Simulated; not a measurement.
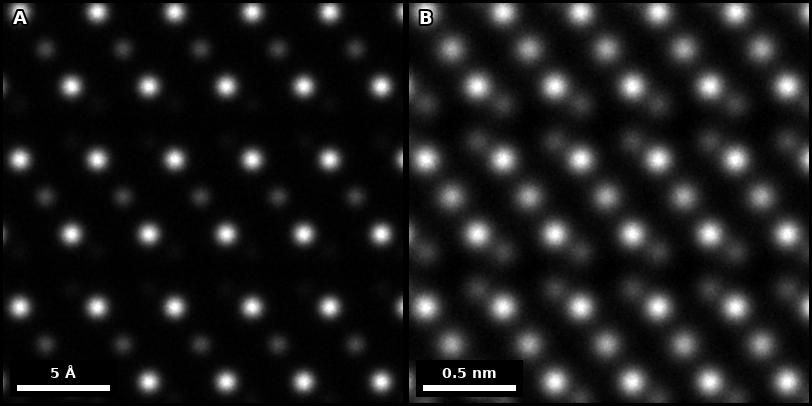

Two simulated images of the same area of SrMg2Bi2 (P-3m1, No. 164) along [100], with a probe of 0.82 Å. One is incoherent Z contrast (Z^1.7 per atom), the other the projected potential of neutral atoms blurred by the probe (iDPC-like, thin sample). Brightness is counted from the darkest point of the image. Shot noise was added. Structure used: the geometry relaxed with DFT, PBE, plane waves, PAW.

Which panel is which, and how can one tell?

Answer. A is the Z-contrast image and B the potential image. The columns of 1 Mg per repeat reach about 4 % of the brightest peak (1 Bi) in A but about 26 % in B, mainly since the potential grows much more slowly with atomic number. The Mg columns show clearly in B alone.

Time and hardware: a run of the PBE relaxation behind this (5 atoms in its input) took 19 s of wall time on 4 threads of Arm Neoverse N1, with a peak memory of 0.63 GiB. The host was shared, and the program was a development build.
